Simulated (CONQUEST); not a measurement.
CdAg: density-of-states run

The run: density-of-states run of CdAg (2 atoms in the cell). Method and program: Kohn-Sham DFT of a periodic cell, PBE with D2, PseudoDojo NC PBE, no spin polarisation (CONQUEST 1.3).

The structure derives from an entry of the Crystallography Open Database.

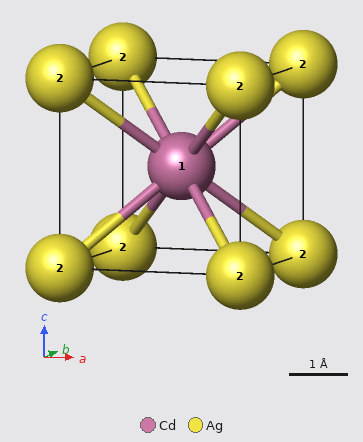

**Figure 1.** The input geometry (ball-and-stick view of the cell of the calculation, seen slightly off an axis; atoms are numbered from 1 in the order of the input).

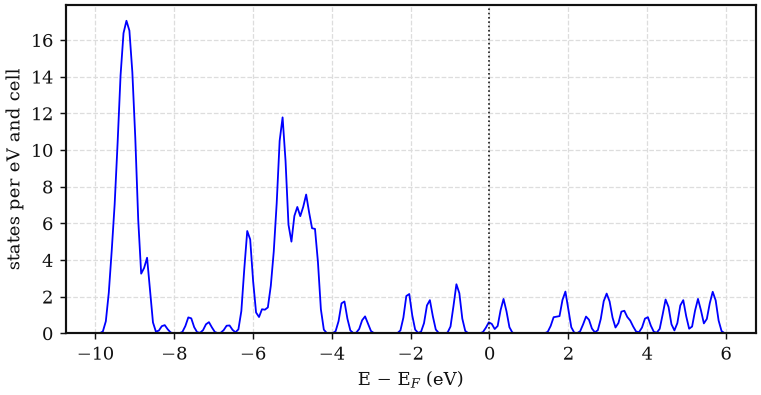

**Figure 2.** Density of states from the levels on the mesh of the run, whose fine structure reflects that mesh, with energies from the Fermi level of the run. At the top of the window the curve may fall because the computed bands end.

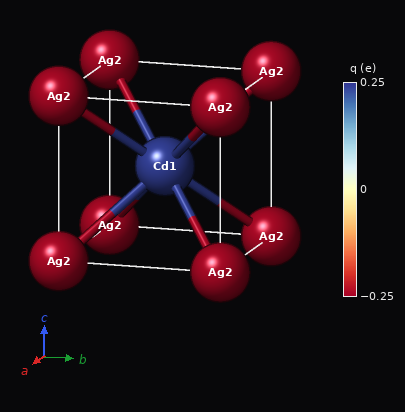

**Figure 3.** Mulliken charges, as the colour of each atom (ball-and-stick view of the cell of the calculation, seen slightly off an axis; atoms are numbered from 1 in the order of the input). By element: Cd +0.24 and Ag −0.24 e.

These pictures come from the run below.

### The input
```
IO.Title CdAg
IO.Coordinates coords.dat
IO.FractionalAtomicCoords T
IO.Iprint 2
IO.Iprint_init 1
General.NumberOfSpecies 2
General.PseudopotentialType hamann
General.DFT_D2 T
AtomMove.TypeOfRun static
AtomMove.FullStress T
Grid.GridCutoff 120
DM.SolutionMethod diagon
Diag.MPMesh T
Diag.GammaCentred T
Diag.MPMeshX 5
Diag.MPMeshY 5
Diag.MPMeshZ 5
Diag.kT 0.00367493
minE.SCTolerance 1e-6
SC.MaxIters 100
IO.AtomChargeOutput T
IO.writeDOS T
IO.write_proj_DOS T
IO.DumpChargeDensity T
IO.DumpTotPot T
%block ChemicalSpeciesLabel
1 112.410 Cd
2 107.870 Ag
%endblock
```

Launched with:
```bash
Conquest, then PostProcessCQ with the Process lines added to Conquest_input
```

### Output
```
Simulation cell dimensions:     6.2928 a0 x     6.2928 a0 x     6.2928 a0

      Atomic coordinates (a0)
         Atom         X         Y         Z  Species
            1    3.1464    3.1464    3.1464        1
            2    0.0000    0.0000    0.0000        2

         Monkhorst-Pack mesh:   5 x   5 x   5 gamma-centred
        This calculation includes non-local pseudopotentials,
         with a maximum core radius of      7.33347369

    Job title: CdAg
    Job to be run: static calculation

    Ground state search:
      Support functions represented with PAO basis
      1:1 PAO to SF mapping
      Non-spin-polarised electrons
      Solving for the K matrix using diagonalisation
      Using Fermi-Dirac smearing

    Integration grid size:     32 x   32 x   32

    Integration grid spacing:  0.197 a0 x 0.197 a0 x 0.197 a0

    Number of species:  2
    --------------------------------------------------------
    |   #  mass (au)  Charge (e)  SF Rad (a0)  NSF  Label  |
    --------------------------------------------------------
    |   1    112.410      20.000        6.883   19  Cd     |
    |   2    107.870      19.000        7.669   19  Ag     |
    --------------------------------------------------------
          SCF tolerance:                 0.00000100
          SCF iterations:               100

    The functional used will be GGA PBE96

           radial cut-off to be used is taken to be max PAO cut-off radius for this species:    6.684721

           greatest ang. mom. for making density from PAOs:  2

           radial cut-off to be used is taken to be max PAO cut-off radius for this species:    7.333474

           greatest ang. mom. for making density from PAOs:  2
    Minimum blocs/proc is      512. Maximum blocs/proc is      512
    set_atom_dens: In set_atomic_density, electrons :      39.000000000000
 matrix_size & matrix_size_padH =           38          38

    Screened ion int: energy:    -273.633452754594 Ha

    new_SC_potl: Starting.  Tolerance:  0.10000E-05

    PulayMixSC: Starting Pulay mixing, A_up =  0.500 A_dn =  0.500
    PulayMixSC: Spin non-polarised calculation.
          Harris-Foulkes Energy            :      -330.401132483177776 Ha
          GroundState Energy (E-(1/2)TS)   :      -330.401454738539144 Ha
          Free Energy (E-TS)               :      -330.401776993900512 Ha
          DFT Total Energy                 :      -330.369413059870737 Ha
          Total number of electrons        :        38.999999999999744
    PulayMixSC: Pulay iteration     1 residual:              0.23070E-02
          Harris-Foulkes Energy            :      -330.387686147192710 Ha
          GroundState Energy (E-(1/2)TS)   :      -330.387935274928623 Ha
          Free Energy (E-TS)               :      -330.388184402664535 Ha
          DFT Total Energy                 :      -330.385422890802147 Ha
          Total number of electrons        :        39.000011580280429
    PulayMixSC: Pulay iteration     2 residual:              0.57664E-03
          Harris-Foulkes Energy            :      -330.386841727395677 Ha
          GroundState Energy (E-(1/2)TS)   :      -330.387099084158365 Ha
          Free Energy (E-TS)               :      -330.387356440921053 Ha
          DFT Total Energy                 :      -330.386659437081903 Ha
          Total number of electrons        :        39.000017998211277
    PulayMixSC: Pulay iteration     3 residual:              0.29409E-03
          Harris-Foulkes Energy            :      -330.386764202622714 Ha
          GroundState Energy (E-(1/2)TS)   :      -330.387018831011005 Ha
          Free Energy (E-TS)               :      -330.387273459399296 Ha
          DFT Total Energy                 :      -330.386751926545401 Ha
          Total number of electrons        :        39.000021966584612
    PulayMixSC: Pulay iteration     4 residual:              0.10559E-03
          Harris-Foulkes Energy            :      -330.386755115937831 Ha
          GroundState Energy (E-(1/2)TS)   :      -330.387009896198890 Ha
          Free Energy (E-TS)               :      -330.387264676459893 Ha
          DFT Total Energy                 :      -330.386755048722989 Ha
          Total number of electrons        :        39.000026302059894
    PulayMixSC: Pulay iteration     5 residual:              0.65320E-05
          Harris-Foulkes Energy            :      -330.386755005860039 Ha
          GroundState Energy (E-(1/2)TS)   :      -330.387009819786329 Ha
          Free Energy (E-TS)               :      -330.387264633712618 Ha
          DFT Total Energy                 :      -330.386755003140479 Ha
          Total number of electrons        :        39.000025235132107
    PulayMixSC: Pulay iteration     6 residual:              0.59071E-06
    PulayMixSC: Reached SCF tolerance of  0.59071E-06 after      6 iterations
      | Number of electrons      =        39.000025
      |* band energy as 2Tr[K.H] =       -51.502394283464994 Ha
      |  screened ion-ion energy =      -273.633452754593691 Ha
      |  Ha correction           =         1.708086326984013 Ha
      |  XC correction           =        -6.912712783466151 Ha
      | GS Energy as E-(1/2)TS   =      -330.387009819786329 Ha
      | Free Energy as E-TS      =      -330.387264633712618 Ha
      |* Harris-Foulkes energy   =      -330.386755005860039 Ha
      |* DFT total energy        =      -330.386755003140479 Ha
      |  estimated accuracy      =        -0.000000002719560 Ha
    get_E_and_F: Change in energy during last step of electronic optimisation:  0.11008E-06

    BIBLIOGRAPHY: Please consider citing the following references in the conquest.bib file

    CONQUEST:         Bowler2002pt, Miyazaki2004, Nakata2020
    Basis:            Bowler2019
    DM:               Bowler:2006xr
    Pseudopotentials: Hamann2013, Bowler2019
    XC functional:    Perdew1996
```

### File coords.dat
```
    6.2927879950     0.0000000000     0.0000000000
    0.0000000000     6.2927879950     0.0000000000
    0.0000000000     0.0000000000     6.2927879950
2
  0.5000000000   0.5000000000   0.5000000000 1 T T T
  0.0000000000   0.0000000000   0.0000000000 2 T T T
```

### File PostProcessCQ.log
```
CONQUEST charge density conversion and STM image simulation

D. R. Bowler (UCL) and A. Nakata (NIMS)

  Creating projected density of states (pDOS); also generating DOS

  Calculating density of states (DOS)
    Reading k-points from eigenvalues file, not setting from input file
    Fermi level:     -0.12490 Ha   (=    -3.399 eV)
  Reading bands between   -0.100E+13Ha and    0.100E+13Ha
  Bands     1 to    38 were written out by CONQUEST
  DOS lower limit set by user:     -0.57490 Ha
  DOS upper limit set by user:      0.22510 Ha
  Sigma set by user:     0.003000 Ha
  Dividing DOS into   301 bins of width     0.002747 Ha
 iDOS_low is    8.0000000000000053
  DOS between      -0.587 Ha and Ef integrates to       23.000 electrons
  DOS between      -0.587 Ha and       0.237 Ha integrates to       29.664 electrons

  Calculating projected density of states (DOS)
    Resolving in l
    Producing pDOS for all atoms in cell
  Opening block file: hilbert_make_blk.dat
  Original run on        1 processors
  Results of integrating pDOS between      -0.587 and       0.237 Ha (electrons per atom).
       Atom       Total        l=0        l=1        l=2
          1      11.764      0.897      0.874      9.992
          2      11.236      0.725      0.706      9.805
  Integrated pDOS:      23.000 electrons
```

### Results in brief

```csv
quantity,value
outcome,converged
space group (tolerance 0.01 Å),Pm-3m (221)
electrons treated,39
free energy,−8990.2955 eV
Fermi energy of the self-consistent step,−3.399 eV
gap on the k-point mesh,none (metallic)
hardware,"1 thread of AMD EPYC (Zen 5), 16 GiB of memory available, shared host"
wall time,13 s
peak memory,0.3 GiB
```
